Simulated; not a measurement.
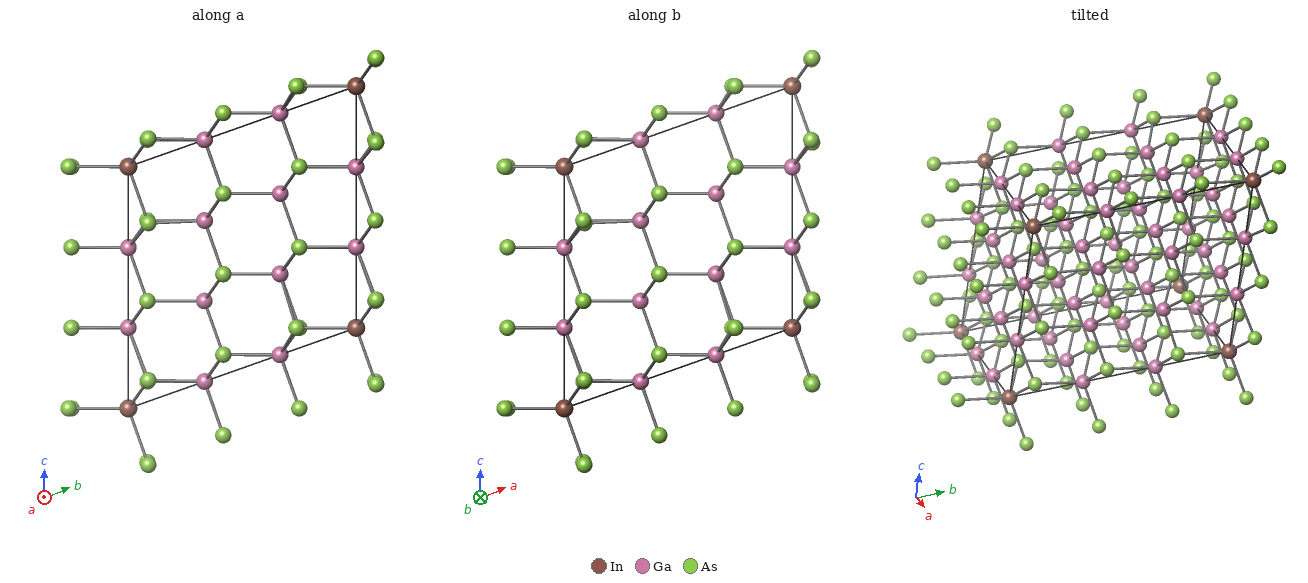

An orthographic ball-and-stick view of the structure, along the a axis, along the b axis and slightly off an axis. One simulation cell is framed, with atoms on its boundary repeated. Some neighbours outside the box are added.

The bonds drawn are As–Ga up to 3.08 Å, As–In up to 3.24 Å (cut-off distances).

The composition is InGa26As27.

Question: How is Ga coordinated?

Answer: Four As in a tetrahedral arrangement.

Question: What are the neighbours of In?

Answer: Each In has four As in a tetrahedral arrangement.

Question: What extended units do the bonds make?

Answer: The bonds build a three-dimensional framework.

Provenance: a structure as deposited in the Crystallography Open Database, repeated into a supercell with a point defect put in. The atoms were relaxed in a fixed cell with DFT, PBE, plane-wave PAW, scalar-relativistic, frozen cores.

The run behind this (54 atoms in its input) took 3.3 min of wall time on 4 threads of Intel Xeon 6975P-C (Granite Rapids), with a peak memory of 5.5 GiB. The host was shared with other jobs. The program was a development build.
